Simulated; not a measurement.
**Nudged elastic band of Mg8O8F (charge −1) (part 1 of 2)**

Mg8O8F (defect cell, 17 atoms in the cell, total charge −1), computed with DFT PBE, scalar-relativistic, plane waves, PAW, PAW set soft_1, no spin polarisation.

The structure derives from an entry of the Crystallography Open Database. One setting was made poor on purpose. It belongs to a series of runs on one base structure; here: band between the two ends.

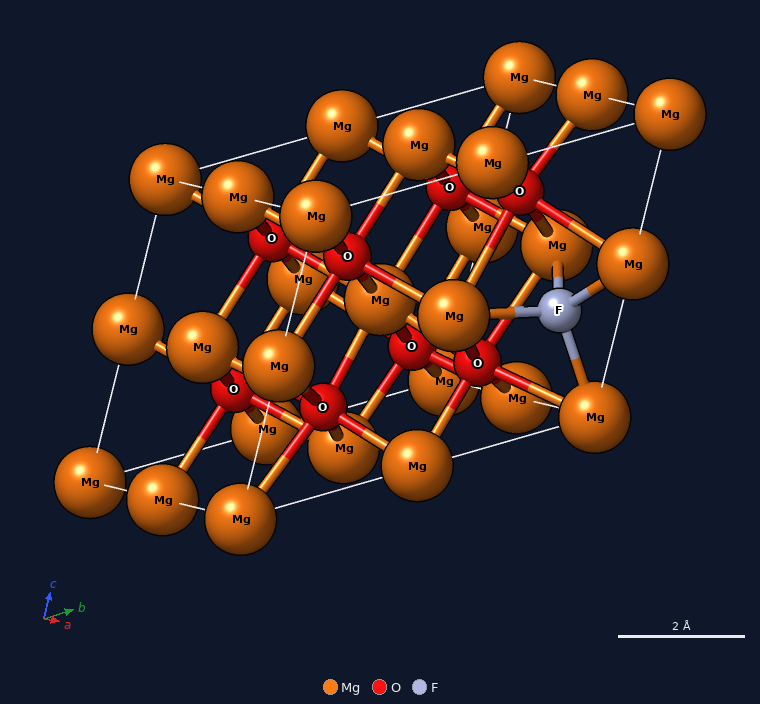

Figure 1. The input geometry (ball-and-stick view of the cell of the calculation, seen slightly off an axis). An atom can appear more than once, as a periodic image.

Input file
```yaml
crystal:
  lattice:
    - [0.0, 4.211, 4.211]
    - [4.211, 0.0, 4.211]
    - [4.211, 4.211, 0.0]
  atoms:
    - { symbol: Mg, position: [0.00074231, 0.00080683, -0.00318895] }
    - { symbol: O, position: [0.248709, 0.24876777, 0.2530169] }
    - { symbol: Mg, position: [0.00078731, 0.000849, 0.50269199] }
    - { symbol: O, position: [0.24871826, 0.24877438, 0.75043951] }
    - { symbol: Mg, position: [-0.00893057, 0.50214928, 0.00386341] }
    - { symbol: O, position: [0.29740281, 0.73341426, 0.23504198] }
    - { symbol: Mg, position: [0.0008667, 0.49475288, 0.50269101] }
    - { symbol: O, position: [0.2487451, 0.75132458, 0.75043033] }
    - { symbol: Mg, position: [0.5020924, -0.00887623, 0.00386297] }
    - { symbol: O, position: [0.73335365, 0.29747214, 0.23503641] }
    - { symbol: Mg, position: [0.4946796, 0.00093453, 0.50269134] }
    - { symbol: O, position: [0.75126531, 0.24880192, 0.75043102] }
    - { symbol: Mg, position: [0.50214027, 0.50220065, 0.00384978] }
    - { symbol: O, position: [0.73332654, 0.73338321, 0.2349505] }
    - { symbol: Mg, position: [0.50215686, 0.50221483, 0.49270051] }
    - { symbol: O, position: [0.73327352, 0.7333263, 0.79941413] }
    - { symbol: F, position: [0.87418053, 0.87425608, 0.37636237] }
total_charge: -1
basis:
  ecutwfc: 420.0
kpoints:
  mp_grid: { grid: [2, 2, 2] }
hamiltonian:
  xc: pbe
  pseudopotentials: { kind: paw, paw: { folder: soft_1 } }
scf:
  occupations: { method: fermi_dirac, width: 0.02 }
  lower_state_search: "off"
  max_iter: 53
neb:
  images: 3
  f_tol: 0.2
  max_iterations: 50
  order_check: false
  final_atoms:
    - { symbol: Mg, position: [-0.00252681, -0.00322344, -0.00185727] }
    - { symbol: O, position: [0.25092391, 0.25021062, 0.2515916] }
    - { symbol: Mg, position: [-0.00250587, -0.00322681, 0.50912106] }
    - { symbol: O, position: [0.25090426, 0.25020873, 0.74883638] }
    - { symbol: Mg, position: [-0.00252727, 0.50776521, -0.00185624] }
    - { symbol: O, position: [0.25092408, 0.74743606, 0.25158877] }
    - { symbol: Mg, position: [0.00475895, 0.49800407, 0.49939685] }
    - { symbol: O, position: [0.20202191, 0.76558769, 0.76695803] }
    - { symbol: Mg, position: [0.50846337, -0.0032306, -0.00184374] }
    - { symbol: O, position: [0.74815749, 0.25021624, 0.25156969] }
    - { symbol: Mg, position: [0.49874068, 0.00399847, 0.49942017] }
    - { symbol: O, position: [0.76629882, 0.20128377, 0.76695554] }
    - { symbol: Mg, position: [0.49869934, 0.49799188, 0.00547731] }
    - { symbol: O, position: [0.76628265, 0.76557604, 0.20272253] }
    - { symbol: Mg, position: [0.49874208, 0.49800661, 0.49942333] }
    - { symbol: O, position: [0.76630326, 0.7656226, 0.76695569] }
    - { symbol: F, position: [0.62524221, 0.62448232, 0.62596305] }
```

Run on 1 thread of Intel Xeon (Granite Rapids), 16 GiB of memory available, shared host.

Launch command:
```bash
dft run input.yaml --threads 1 --pin off --max-ram 3072MiB --backend cpu --events-out ev --progress --plain --runs-dir out
```

What the program printed
```
Warning: neb: disabling space-group detection — the band's intermediate images generally break the endpoint symmetry, so no spatial operation reduces the k-mesh or symmetrises the density, except that a semilocal band can use its path's symmetry ahead of convergence; time reversal is kept, so that k and −k are solved as one point where they differ and the mesh holds both, and exact exchange and, on two spinor components, a DFT+U term hold to it where the run has them: on two components no moment then forms, and a state that bears one, which a typed moment (crystal.atoms[].spin; refused beside efield: under a hybrid functional) reaches, can lie lower, under hf by electronvolts; crystal.symmetry.detect: false (a key that needs symmetry detection or time reversal refuses this as the deck is read) with time_reversal: false beside it drops time reversal too
Engine: dft, x86_64-unknown-linux-gnu
Pseudopotentials: kind: paw
Pseudopotential: Mg, paw, valence charge 10, recommended cutoff 420 eV (normal), [file]
Pseudopotential: O, paw, valence charge 6, recommended cutoff 420 eV (normal), [file]
Pseudopotential: F, paw, valence charge 7, recommended cutoff 420 eV (normal), [file]
Functional definition: PBE
  parameter kappa = 0.804
  parameter beta = 0.06672455060314922
  exchange = pbe_x(kappa = kappa, mu = beta*pi^2/3)
  correlation = pbe_c(beta = beta)
NEB image 0
Crystal: 17 atoms, lattice volume = 149.343 Å³
Basis set: ecut = 420 eV, 2891 PW (Γ), exchange–correlation on 80×80×80 points (8 copies of the dense FFT grid, shifted against one another)
Bands: 85, of which v1, the nominal top of the filled ones, is band 68 counted from 1 (67 counted from 0)
Symmetry: 1 space group operations
k-points: 8
Non-local potential: Mg, projectors of the file, l = 0: 3, l = 1: 2, l = 2: 1
Non-local potential: O, projectors of the file, l = 0: 2, l = 1: 2, l = 2: 1
Non-local potential: F, projectors of the file, l = 0: 2, l = 1: 2, l = 2: 1
PAW form: soft (Blöchl's): semilocal exchange-correlation on the pseudo side does not see the compensation charge
PAW one-centre angular grid: Mg, 110 points (default); XC on 64 Gauss nodes
PAW one-centre angular grid: O, 110 points (default); XC on 64 Gauss nodes
PAW one-centre angular grid: F, 110 points (default); XC on 64 Gauss nodes
Initial density: superposition of atomic densities (chi_scale 0.1, normalization cell, long waves kept (reshape's long-wave potential 0.13 eV rms))
Initial wavefunctions: pseudopotential atomic-orbital guess
Functional: x = pbe(κ = 0.804, μ = 0.2195149727645171), c = pbe(β = 0.06672455060314922)
SCF iter   1: F=—  HF=-20747.748822 eV  |F-HF|=—  |Δ(HF+E_count)|=         —  Δρ=1.07e-1  dr2=1.67e1  ethr=3.10e-3  ⟨swp⟩=6.0  Hψ=2865  notcnv=0  defer=2
preconditioner: auto → Resta (q_TF=auto, 2.686 Å⁻¹)  ε∞=3.7  [insulator: Δε(μ)=0.907 eV  Ē_g=15.819 eV  σ=0.020 eV  W_gap=1.00  n_scr=58 (ndim 8)  ℏωp=25.8 eV  f_vac=0.000  D(μ)=0.00/eV (n_scr^D=0)  ε∞_Penn≈3.7]
SCF iter   2: F=—  HF=-20745.022971 eV  |F-HF|=—  |Δ(HF+E_count)|=    2.73e0  Δρ=4.26e-2  dr2=3.74e0  ethr=3.10e-3  ⟨swp⟩=2.6  Hψ=1139  notcnv=0  defer=80
SCF iter   3: F=—  HF=-20744.508656 eV  |F-HF|=—  |Δ(HF+E_count)|=   5.14e-1  Δρ=1.29e-2  dr2=4.28e-1  ethr=2.75e-3  ⟨swp⟩=2.6  Hψ=989  notcnv=0  defer=83
SCF iter   4: F=—  HF=-20744.410465 eV  |F-HF|=—  |Δ(HF+E_count)|=   9.82e-2  Δρ=3.56e-3  dr2=2.07e-2  ethr=3.14e-4  ⟨swp⟩=3.0  Hψ=1074  notcnv=0  defer=83
SCF iter   5: F=—  HF=-20744.405404 eV  |F-HF|=—  |Δ(HF+E_count)|=   5.06e-3  Δρ=1.12e-3  dr2=3.05e-3  ethr=1.52e-5  ⟨swp⟩=2.6  Hψ=1304  notcnv=0  defer=83
SCF iter   6: F=—  HF=-20744.404339 eV  |F-HF|=—  |Δ(HF+E_count)|=   1.06e-3  Δρ=2.56e-4  dr2=2.36e-4  ethr=2.24e-6  ⟨swp⟩=2.0  Hψ=1034  notcnv=0  defer=83
SCF iter   7: F=—  HF=-20744.404286 eV  |F-HF|=—  |Δ(HF+E_count)|=   5.29e-5  Δρ=8.68e-5  dr2=1.04e-5  ethr=1.74e-7  ⟨swp⟩=2.1  Hψ=1057  notcnv=0  defer=83
SCF iter   8: F=—  HF=-20744.404029 eV  |F-HF|=—  |Δ(HF+E_count)|=   2.57e-4  Δρ=3.09e-5  dr2=8.09e-7  ethr=7.66e-9  ⟨swp⟩=2.0  Hψ=1141  notcnv=0  defer=83
SCF iter   9: F=-20744.404029 eV  HF=-20744.404029 eV  |F-HF|=1.82e-8  |Δ(HF+E_count)|=   1.16e-7  Δρ=5.93e-6  dr2=4.06e-8  ethr=7.35e-11  ⟨swp⟩=4.5  Hψ=2343  notcnv=0
SCF 1 converged in 9 iterations: F = -20744.404029 eV  dr2 = 4.06e-8
  greatest PAW one-centre occupation: 1.000 electrons in one spin orbital (limit 2), on the Mg atom at site 4 (counted from 0), in its partial waves of l = 0
NSCF: frozen V_eff on 8 k-points
NEB image 4
SCF iter   1: F=—  HF=-20747.747886 eV  |F-HF|=—  |Δ(HF+E_count)|=         —  Δρ=1.07e-1  dr2=1.67e1  ethr=3.10e-3  ⟨swp⟩=6.0  Hψ=2865  notcnv=0  defer=2
preconditioner: auto → Resta (q_TF=auto, 2.686 Å⁻¹)  ε∞=3.7  [insulator: Δε(μ)=0.909 eV  Ē_g=15.819 eV  σ=0.020 eV  W_gap=1.00  n_scr=58 (ndim 8)  ℏωp=25.8 eV  f_vac=0.000  D(μ)=0.00/eV (n_scr^D=0)  ε∞_Penn≈3.7]
SCF iter   2: F=—  HF=-20745.022580 eV  |F-HF|=—  |Δ(HF+E_count)|=    2.73e0  Δρ=4.26e-2  dr2=3.74e0  ethr=3.10e-3  ⟨swp⟩=2.6  Hψ=1139  notcnv=0  defer=80
SCF iter   3: F=—  HF=-20744.508561 eV  |F-HF|=—  |Δ(HF+E_count)|=   5.14e-1  Δρ=1.29e-2  dr2=4.28e-1  ethr=2.75e-3  ⟨swp⟩=2.8  Hψ=991  notcnv=0  defer=83
SCF iter   4: F=—  HF=-20744.410449 eV  |F-HF|=—  |Δ(HF+E_count)|=   9.81e-2  Δρ=3.56e-3  dr2=2.07e-2  ethr=3.14e-4  ⟨swp⟩=3.0  Hψ=1073  notcnv=0  defer=83
SCF iter   5: F=—  HF=-20744.405395 eV  |F-HF|=—  |Δ(HF+E_count)|=   5.05e-3  Δρ=1.12e-3  dr2=3.05e-3  ethr=1.52e-5  ⟨swp⟩=2.6  Hψ=1304  notcnv=0  defer=83
SCF iter   6: F=—  HF=-20744.404332 eV  |F-HF|=—  |Δ(HF+E_count)|=   1.06e-3  Δρ=2.56e-4  dr2=2.36e-4  ethr=2.24e-6  ⟨swp⟩=2.0  Hψ=1034  notcnv=0  defer=83
SCF iter   7: F=—  HF=-20744.404282 eV  |F-HF|=—  |Δ(HF+E_count)|=   5.05e-5  Δρ=8.67e-5  dr2=1.04e-5  ethr=1.73e-7  ⟨swp⟩=2.1  Hψ=1057  notcnv=0  defer=83
SCF iter   8: F=—  HF=-20744.404022 eV  |F-HF|=—  |Δ(HF+E_count)|=   2.60e-4  Δρ=3.09e-5  dr2=8.07e-7  ethr=7.66e-9  ⟨swp⟩=2.0  Hψ=1141  notcnv=0  defer=83
SCF iter   9: F=-20744.404022 eV  HF=-20744.404022 eV  |F-HF|=1.81e-8  |Δ(HF+E_count)|=   1.15e-7  Δρ=5.91e-6  dr2=4.04e-8  ethr=7.35e-11  ⟨swp⟩=4.5  Hψ=2343  notcnv=0
SCF 2 converged in 9 iterations: F = -20744.404022 eV  dr2 = 4.04e-8
  greatest PAW one-centre occupation: 1.000 electrons in one spin orbital (limit 2), on the Mg atom at site 2 (counted from 0), in its partial waves of l = 0
NSCF: frozen V_eff on 8 k-points
NEB end point (image 0): max|allowed force component| = 8.503e-3 eV/Å (the criterion of neb.relax_end_points is 4.000e-2)
NEB end point (image 4): max|allowed force component| = 9.640e-3 eV/Å (the criterion of neb.relax_end_points is 4.000e-2)
NEB image 1
Initial density: superposition of atomic densities (chi_scale 0.1, normalization cell, long waves kept (reshape's long-wave potential 0.14 eV rms))
SCF iter   1: F=—  HF=-20744.045959 eV  |F-HF|=—  |Δ(HF+E_count)|=         —  Δρ=1.01e-1  dr2=1.60e1  ethr=3.10e-3  ⟨swp⟩=6.1  Hψ=2883  notcnv=0  defer=3
[...]
preconditioner: auto → Resta (q_TF=auto, 2.686 Å⁻¹)  ε∞=3.7  [insulator: Δε(μ)=0.077 eV  Ē_g=15.826 eV  σ=0.020 eV  W_gap=0.73  n_scr=58 (ndim 8)  ℏωp=25.8 eV  f_vac=0.000  D(μ)=3.92/eV (n_scr^D=26)  ε∞_Penn≈3.7]
preconditioner: auto → Kerker (q_TF=auto, 2.686 Å⁻¹)  [metal: Δε(μ)=0.045 eV  Ē_g=16.006 eV  σ=0.020 eV  W_gap=0.49  n_scr=58 (ndim 8)  ℏωp=25.8 eV  f_vac=0.000  D(μ)=6.41/eV (n_scr^D=58)]
  greatest PAW one-centre occupation: 1.000 electrons in one spin orbital (limit 2), on the Mg atom at site 6 (counted from 0), in its partial waves of l = 0
NEB image 2
preconditioner: auto → Resta (q_TF=auto, 2.686 Å⁻¹)  ε∞=3.6  [insulator: Δε(μ)=0.385 eV  Ē_g=15.911 eV  σ=0.020 eV  W_gap=0.60  n_scr=58 (ndim 8)  ℏωp=25.8 eV  f_vac=0.000  D(μ)=8.25/eV (n_scr^D=64)  ε∞_Penn≈3.6]
  greatest PAW one-centre occupation: 1.000 electrons in one spin orbital (limit 2), on the Mg atom at site 6 (counted from 0), in its partial waves of l = 1
NEB image 3
preconditioner: auto → Resta (q_TF=auto, 2.686 Å⁻¹)  ε∞=3.7  [insulator: Δε(μ)=0.077 eV  Ē_g=15.825 eV  σ=0.020 eV  W_gap=0.73  n_scr=58 (ndim 8)  ℏωp=25.8 eV  f_vac=0.000  D(μ)=3.88/eV (n_scr^D=26)  ε∞_Penn≈3.7]
preconditioner: auto → Kerker (q_TF=auto, 2.686 Å⁻¹)  [metal: Δε(μ)=0.045 eV  Ē_g=16.010 eV  σ=0.020 eV  W_gap=0.49  n_scr=58 (ndim 8)  ℏωp=25.8 eV  f_vac=0.000  D(μ)=6.42/eV (n_scr^D=58)]
NEB iter   1: max|band force component| = 7.623e0 eV/Å  barrier→ = 7.1185 eV  barrier← = 7.1185 eV  Δτ_max = 0.1921 Å  (52 SCF iters)
NEB image 1
Initial density: handed on by an earlier stage of this run
Initial wavefunctions: those handed on with the density
preconditioner: auto → Resta (q_TF=auto, 2.686 Å⁻¹)  ε∞=3.6  [insulator: Δε(μ)=0.995 eV  Ē_g=15.717 eV  σ=0.020 eV  W_gap=1.00  n_scr=58 (ndim 8)  ℏωp=25.4 eV  f_vac=0.000  D(μ)=0.00/eV (n_scr^D=0)  ε∞_Penn≈3.6]
NEB image 2
preconditioner: auto → Resta (q_TF=auto, 2.686 Å⁻¹)  ε∞=3.6  [insulator: Δε(μ)=1.871 eV  Ē_g=15.774 eV  σ=0.020 eV  W_gap=0.66  n_scr=58 (ndim 8)  ℏωp=25.4 eV  f_vac=0.000  D(μ)=9.08/eV (n_scr^D=88)  ε∞_Penn≈3.6]
NEB image 3
preconditioner: auto → Resta (q_TF=auto, 2.686 Å⁻¹)  ε∞=3.6  [insulator: Δε(μ)=1.003 eV  Ē_g=15.717 eV  σ=0.020 eV  W_gap=1.00  n_scr=58 (ndim 8)  ℏωp=25.4 eV  f_vac=0.000  D(μ)=0.00/eV (n_scr^D=0)  ε∞_Penn≈3.6]
NEB iter   2: max|band force component| = 4.234e0 eV/Å  barrier→ = 3.3239 eV  barrier← = 3.3239 eV  Δτ_max = 0.0890 Å  (24 SCF iters)
[... from here on the SCF iterations and repeated set-up lines of each step are left out, up to the last step ...]
NEB image 1
NEB image 2
NEB image 3
NEB iter   3: max|band force component| = 1.430e0 eV/Å  barrier→ = 2.1093 eV  barrier← = 2.1093 eV  Δτ_max = 0.0921 Å  (24 SCF iters)
NEB image 1
NEB image 2
NEB image 3
NEB iter   4: max|band force component| = 2.838e-1 eV/Å  barrier→ = 1.8008 eV  barrier← = 1.8008 eV  CI = image 2  Δτ_max = 0.0158 Å  (21 SCF iters)
NEB image 1
preconditioner: auto → Resta (q_TF=auto, 2.686 Å⁻¹)  ε∞=3.6  [insulator: Δε(μ)=1.403 eV  Ē_g=15.755 eV  σ=0.020 eV  W_gap=1.00  n_scr=58 (ndim 8)  ℏωp=25.4 eV  f_vac=0.000  D(μ)=0.00/eV (n_scr^D=0)  ε∞_Penn≈3.6]
NEB image 2
preconditioner: auto → Resta (q_TF=auto, 2.686 Å⁻¹)  ε∞=3.6  [insulator: Δε(μ)=0.073 eV  Ē_g=15.800 eV  σ=0.020 eV  W_gap=0.69  n_scr=58 (ndim 8)  ℏωp=25.4 eV  f_vac=0.000  D(μ)=4.83/eV (n_scr^D=26)  ε∞_Penn≈3.6]
NEB image 3
preconditioner: auto → Resta (q_TF=auto, 2.686 Å⁻¹)  ε∞=3.6  [insulator: Δε(μ)=1.409 eV  Ē_g=15.755 eV  σ=0.020 eV  W_gap=1.00  n_scr=58 (ndim 8)  ℏωp=25.4 eV  f_vac=0.000  D(μ)=0.00/eV (n_scr^D=0)  ε∞_Penn≈3.6]
NEB image 1
NSCF: frozen V_eff on 8 k-points
NEB image 3
NSCF: frozen V_eff on 8 k-points
NEB image 2
NSCF: frozen V_eff on 8 k-points
the band table was solved once a step of the walk had ended and its energy, with any forces and stress, was formed, with the checks that follow a solve (2568 applications of the Hamiltonian). They found nothing against the state; the energy, forces and stress were not computed again (output.eigenvalues in the input reference)
NEB iter   5: max|band force component| = 1.125e-1 eV/Å  barrier→ = 1.7918 eV  barrier← = 1.7918 eV  CI = image 2  Δτ_max = 0.0000 Å  (19 SCF iters)
```

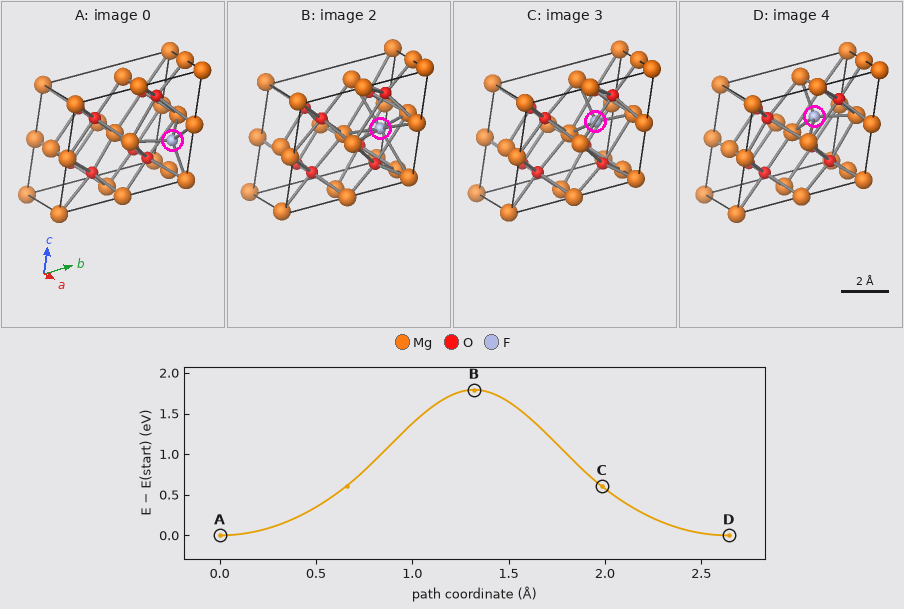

Figure 2. Images of the last band (counted from 0; ball-and-stick, reduced simulation cell, seen at an oblique angle), with the moving atom and its periodic copies ringed, above the energy along the path; the line is a cubic interpolation that uses the forces. The highest image is number 2, 1.792 eV above the start and 1.792 eV above the end (the climbing image); start and end have the same energy. The path is 2.64 Å long, and F17 moves most (2.10 Å). The band converged in 5 iterations.

```
Free energy (F): -20742.612219 eV
Harris-Foulkes:  -20742.612219 eV  (|F-HF|=2.18e-8)
Internal energy: -20742.600937 eV  (E = F + TS)
E sigma→0 (E₀):  -20742.606578 eV
Entropy (-TS):   -0.011282 eV (-0.664 meV/atom)
Fermi energy:    13.327679 eV
--- Per-component energies (eV) ---
  E_band       = -2268.315146
  E_kinetic    = 2187.853424
  E_local      = -13995.767130  (includes V_loc(G=0)·N_el)
  E_nonlocal   = 2070.321080
  E_hartree    = 4688.219605
  E_xc         = -898.025312
  E_vxc        = -1151.552235  (∫ρ·V_xc dr)
  E_paw        = -3912.518774  (= ΣΔE_a)
  E_vpaw       = -755.622171  (= ΣTr[D̂ρ^β])
  E_aug_tail   = 0.005930  (compensation charges beyond the density's cutoff)
  E_ewald      = -10882.689760
  E_smearing   = -0.011282  (= −TS)
  E_closure    = 0.000000  (closes the sum)
  E_deformation_potential = -18.896001  (in the stress; not in F)
  Σ components = -20742.612219   (vs F -20742.612219, Δ=0.00e0)
```
